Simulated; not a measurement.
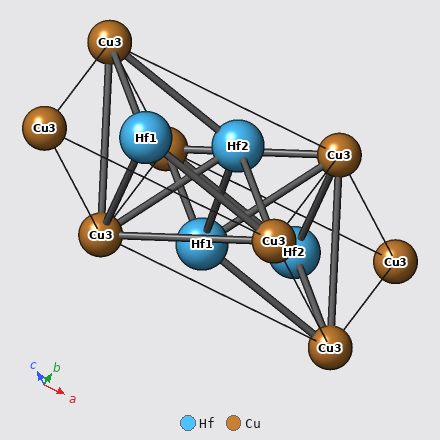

The system is Hf₂Cu (I4/mmm, No. 139; 3 atoms in the cell); the picture shows the reference structure. The energy is mapped over the lattice constants a and c of the conventional cell. Coordinates scanned: (1) lattice constant a (and b); (2) lattice constant c. Nothing is relaxed (fractional coordinates fixed). The grid has 5 × 5 points. Energies: meV/atom, counted from the lowest grid point. The calculation used an electronic-structure code, DFT PBE, scalar-relativistic, plane waves, PAW. Settings: cutoff 520 eV, k-mesh 18×18×18, cold smearing 0.2 eV, no spin polarisation.

Its coordinates:

```yaml
crystal:
  lattice:
    - [-1.59066, 1.59066, 5.59362]
    - [1.59066, -1.59066, 5.59362]
    - [1.59066, 1.59066, -5.59362]
  atoms:
    - { symbol: Hf, position: [0.34359, 0.34359, 0.00000] }
    - { symbol: Hf, position: [0.65641, 0.65641, 0.00000] }
    - { symbol: Cu, position: [0.00000, 0.00000, 0.00000] }
```

The input of one point:

```yaml
crystal:
  lattice:
    - [-1.5906625286, 1.5906625286, 5.593623306]
    - [1.5906625286, -1.5906625286, 5.593623306]
    - [1.5906625286, 1.5906625286, -5.593623306]
  atoms:
    - { symbol: Hf, position: [0.3435891437, 0.3435891437, 0.0] }
    - { symbol: Hf, position: [0.6564108563, 0.6564108563, 0.0] }
    - { symbol: Cu, position: [0.0, 0.0, 0.0] }
basis:
  ecutwfc: 520.0
kpoints:
  mp_grid: { grid: [18, 18, 18] }
hamiltonian:
  xc: pbe
scf:
  occupations: { method: cold, width: 0.2 }
output:
  forces: true
  stress: true
  eigenvalues: true
```

Range: lattice constant a (and b) from 2.959 to 3.404 Å; lattice constant c from 9.84 to 12.53 Å.

What landscape does the calculation give?

The lowest grid point is at lattice constant a (and b) = 3.181 Å, lattice constant c = 11.19 Å. It is the only kind of minimum in the scanned range. The highest grid point, lattice constant a (and b) = 2.959 Å, lattice constant c = 9.84 Å, lies 637 meV/atom above the lowest. Round the minimum the valley is strongly tilted: raising lattice constant a (and b) shifts the best value of lattice constant c downwards (coupling k₁₂/√(k₁₁k₂₂) about 0.6).

```tsv
lattice constant c ↓, lattice constant a (and b) →	2.959	3.070	3.181	3.293	3.404
12.53	111	81	123	226	380
11.86	109	29	33	108	238
11.19	181	42	0	37	136
10.52	349	139	38	27	86
9.84	637	339	166	94	102
```

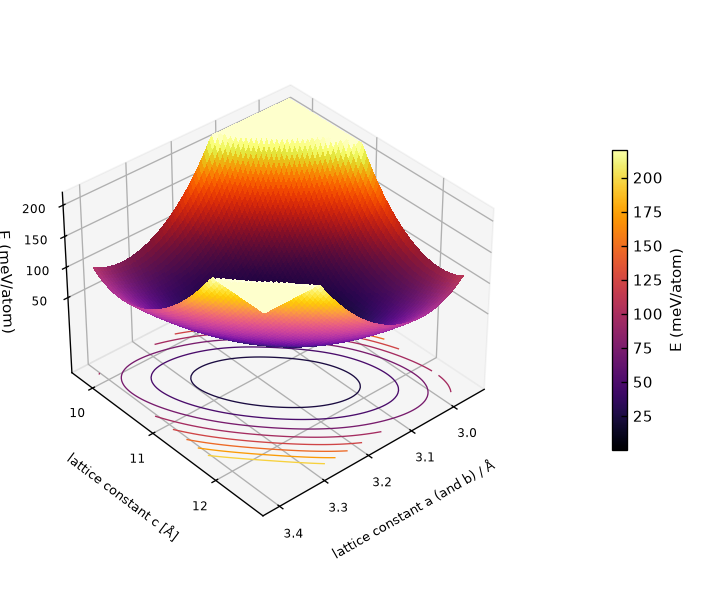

The picture shows a relief with its contours projected below, the highest walls cut off. Between grid points the surface is interpolated.

Each point was launched as `dft run input.yaml --threads 2 --pin off --max-ram 4096MiB --backend cpu --events-out ev --progress --plain --runs-dir out`. Time for the 25 points that were run: 14 min on 2 threads of Arm Neoverse V2, with other jobs on the host.
